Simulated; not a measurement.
# Calculations on Al2O3

### Relaxation

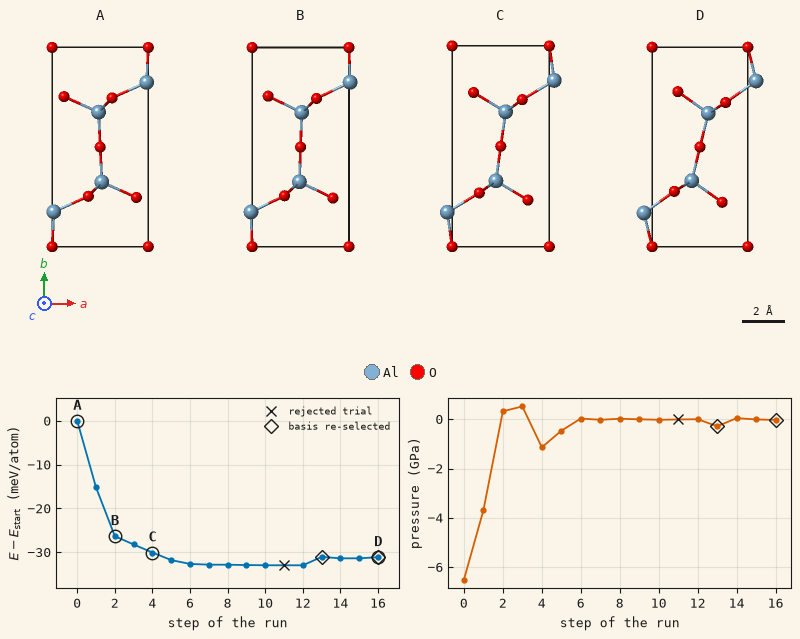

Frames of a relaxation of crystalline Al2O3 (set up in Pnnm), marked on the history of the run. The picture is a ball-and-stick view of the cell of the calculation, seen along the c axis.

Level of theory: DFT LDA, scalar-relativistic, plane waves, PAW. (plane-wave cutoff 420 eV; k-point mesh 6 × 4 × 8; occupations gaussian; smearing width 0.02 eV; no spin polarisation; cell and atoms relaxed; force threshold 0.005 eV/Å; at most 80 steps)

> Describe the path.

After 13 accepted moves (16 points after the start) the energy has fallen by 31.1 meV per atom. The largest force component goes from 0.2 to 0.0029 eV/Å. Pressure: −6.51 GPa at the start and −0.03 GPa at the end. The line search rejected the trial step at point 11 of the run, counted from 0. At 2 points the geometry stayed and the basis and grid were re-selected for the new cell (energy shift of 1.9 meV per atom at most each time). The largest moves relative to the cell, 0.70 Å, are those of O atoms. Largest moves by element: O 0.70 Å, Al 0.48 Å. Cell: a 4.614 → 4.593 Å (−0.5 %), b 9.563 → 9.573 Å (+0.1 %), c 3.120 → 2.975 Å (−4.7 %). Volume −5.0 %. Among the contacts that change: Al–O 1.823 → 1.783 Å, Al–O 1.679 → 1.666 Å. Among the angles between lasting bonds that change: O–Al–O 116.8° → 111.7°, Al–O–Al 118.6° → 123.4°, O–Al–O 117.7° → 113.1°. The space group stays Pnnm (No. 58). Cost: 37 s on 2 threads of AMD EPYC 9R45 96-Core Processor (Zen 5) (shared host), peak memory 0.59 GiB. Energy changes below include the shifts from bases selected anew. From step 0 to 2: O atoms move most (0.20 Å), volume −3.7 %, energy −26.3 meV per atom. From step 2 to 4: O atoms move most (0.28 Å), volume +1.1 %, energy −3.7 meV per atom. From step 4 to 16: O atoms move most (0.24 Å), volume −2.4 %, energy −1.1 meV per atom.

| step | E − E(0), meV/atom | largest force component, eV/Å | pressure, GPa | volume, Å³/atom | note |
| --- | --- | --- | --- | --- | --- |
| 0 | 0.00 | 0.2010 | -6.51 | 13.766 |  |
| 1 | -15.19 | 0.1443 | -3.70 | 13.523 |  |
| 2 | -26.32 | 0.0750 | 0.32 | 13.251 |  |
| 3 | -28.22 | 0.0492 | 0.52 | 13.271 |  |
| 4 | -30.05 | 0.1802 | -1.14 | 13.393 |  |
| 5 | -31.78 | 0.0692 | -0.47 | 13.279 |  |
| 6 | -32.66 | 0.0382 | 0.03 | 13.180 |  |
| 7 | -32.82 | 0.0314 | -0.02 | 13.160 |  |
| 8 | -32.84 | 0.0269 | 0.02 | 13.158 |  |
| 9 | -32.91 | 0.0017 | 0.00 | 13.148 |  |
| 10 | -32.96 | 0.0051 | -0.02 | 13.138 |  |
| 11 | -32.98 | 0.0064 | 0.02 | 13.133 | rejected |
| 12 | -32.97 | 0.0003 | 0.00 | 13.136 |  |
| 13 | -31.05 | 0.0007 | -0.29 | 13.136 | same geometry, new basis |
| 14 | -31.38 | 0.0151 | 0.04 | 13.076 |  |
| 15 | -31.37 | 0.0028 | -0.01 | 13.078 |  |
| 16 | -31.12 | 0.0029 | -0.03 | 13.078 | same geometry, new basis |

### Scan

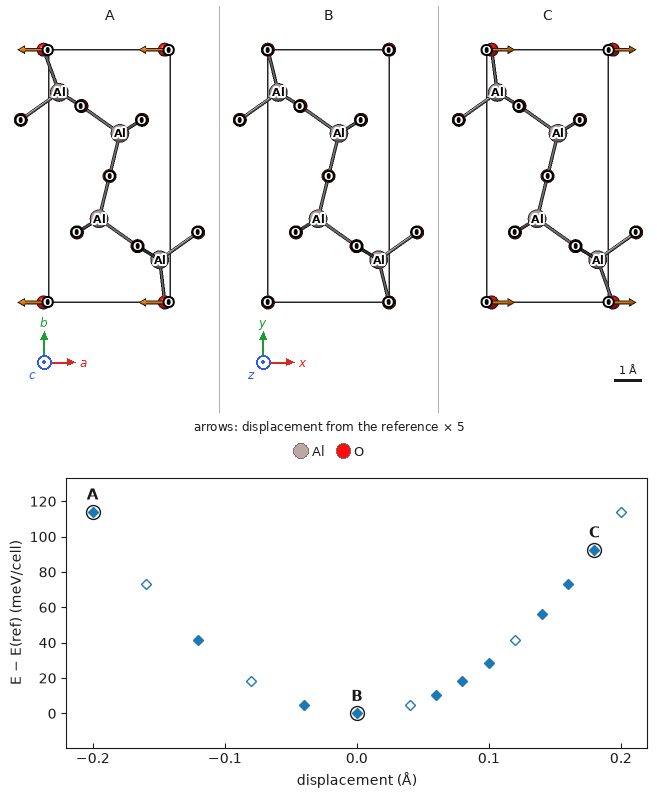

Energy scan for crystalline Al₂O₃ (Pnnm), in which an O atom (one in each cell of 10 atoms) is moved along Cartesian [1 0 0], all else fixed. The lettered frames are marked on the plot. Hollow markers are points alike by symmetry, not computed again. The picture is a ball-and-stick view of the cell of the calculation, seen along the c axis. Orange arrows: displacements from the reference.

Theory: DFT LDA, scalar-relativistic, plane waves, PAW. Set-up: plane-wave cutoff 420 eV; k-point mesh 6 × 4 × 8; occupations gaussian; smearing width 0.05 eV; no spin polarisation. Energies (free energies at the smearing named) are counted from the relaxed crystal.

**Describe the profile.**

The lowest computed point lies at the displacement 0.00 Å (0.0 meV/cell). At the ends of the scan the energy is 113.9 meV/cell (−0.20 Å) and 113.9 meV/cell (0.20 Å). A fit over the points gives a curvature at zero of about 5.8 eV/Å². The well is symmetric. At the highest point the shortest interatomic distance is 1.63 Å, against 1.67 Å in the reference. The distortion takes the space group from Pnnm to Pm.

The computed points:

| displacement (Å) | E − E(ref) (meV/cell) |
| --- | --- |
| −0.20 | 113.9 |
| −0.16 | 73.3 |
| −0.12 | 41.4 |
| −0.08 | 18.4 |
| −0.04 | 4.6 |
| 0.00 | 0.0 |
| 0.04 | 4.6 |
| 0.06 | 10.4 |
| 0.08 | 18.4 |
| 0.10 | 28.8 |
| 0.12 | 41.4 |
| 0.14 | 56.2 |
| 0.16 | 73.3 |
| 0.18 | 92.5 |
| 0.20 | 113.9 |

Points that are alike by symmetry were computed once.

### Scan

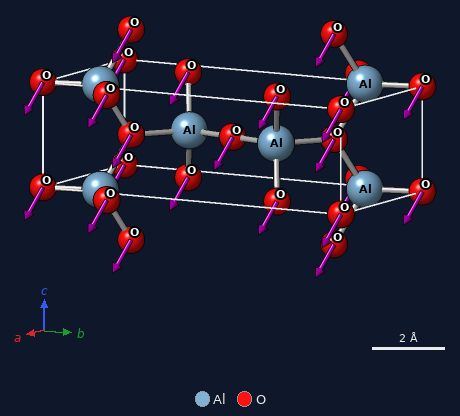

Crystalline Al₂O₃ (Pnnm): the whole O sublattice is shifted rigidly, towards the nearest copy of atom 3 (Al) at 1.783 Å, all else fixed. The picture shows the reference cell. The purple arrows give the direction of positive displacement. The picture is a ball-and-stick view of the cell of the calculation, repeated 1 × 1 × 1 with one cell outlined, seen from a free direction.

The calculation used DFT LDA, scalar-relativistic, plane waves, PAW. (plane-wave cutoff 420 eV; k-point mesh 6 × 4 × 8; occupations gaussian; smearing width 0.05 eV; no spin polarisation). Energies (free energies at the smearing named) are counted from the relaxed crystal.

Input
```yaml
crystal:
  lattice:
    - [4.5925857122, 0.0, 0.0]
    - [0.0, 9.5731211374, 0.0]
    - [0.0, 0.0, 2.9745879034]
  atoms:
    - { symbol: Al, position: [0.4138788494, 0.3309999366, 0.5] }
    - { symbol: Al, position: [0.5861211506, 0.6690000634, 0.5] }
    - { symbol: Al, position: [0.9138788494, 0.1690000634, 0.0] }
    - { symbol: Al, position: [0.0861211506, 0.8309999366, 0.0] }
    - { symbol: O, position: [0.7315554251, 0.2226862107, 0.5] }
    - { symbol: O, position: [0.0, 0.0, 0.0] }
    - { symbol: O, position: [0.7684445749, 0.7226862107, 0.0] }
    - { symbol: O, position: [0.2315554251, 0.2773137893, 0.0] }
    - { symbol: O, position: [0.2684445749, 0.7773137893, 0.5] }
    - { symbol: O, position: [0.5, 0.5, 0.5] }
basis:
  ecutwfc: 420
kpoints:
  mp_grid: { grid: [6, 4, 8] }
hamiltonian:
  xc: lda
scf:
  occupations: { method: gaussian, width: 0.05 }
output:
  forces: true
  stress: true
  eigenvalues: true
```

Command:
```bash
dft run input.yaml --threads 2 --pin off --max-ram 5120MiB --backend cpu --events-out ev --progress --plain --runs-dir out
```

Q: What energies does the calculation give (the displacement: −0.1000, −0.0750, −0.0500, −0.0250, 0.0000, 0.0125, 0.0250, 0.0375, 0.0500, 0.0625, 0.0750, 0.0875, 0.1000 Å)?

A:
```csv
displacement (Å),ΔE (meV/cell)
−0.1000,367
−0.0750,205
−0.0500,91
−0.0250,23
0.0000,0
0.0125,6
0.0250,23
0.0375,51
0.0500,91
0.0625,142
0.0750,205
0.0875,280
0.1000,367
```

Points that are alike by symmetry were computed once.

The lowest computed point lies at the displacement 0.00 Å (0 meV/cell). At the ends of the scan the energy is 367 meV/cell (−0.10 Å) and 367 meV/cell (0.10 Å). A fit over the points gives a curvature at zero of about 73 eV/Å² per cell. The well is symmetric. At the highest point the shortest interatomic distance is 1.63 Å, against 1.67 Å in the reference. The distortion takes the space group from Pnnm to P1.

As a plot (hollow markers are points alike by symmetry):

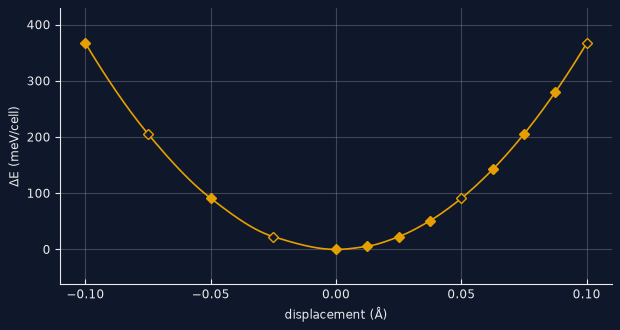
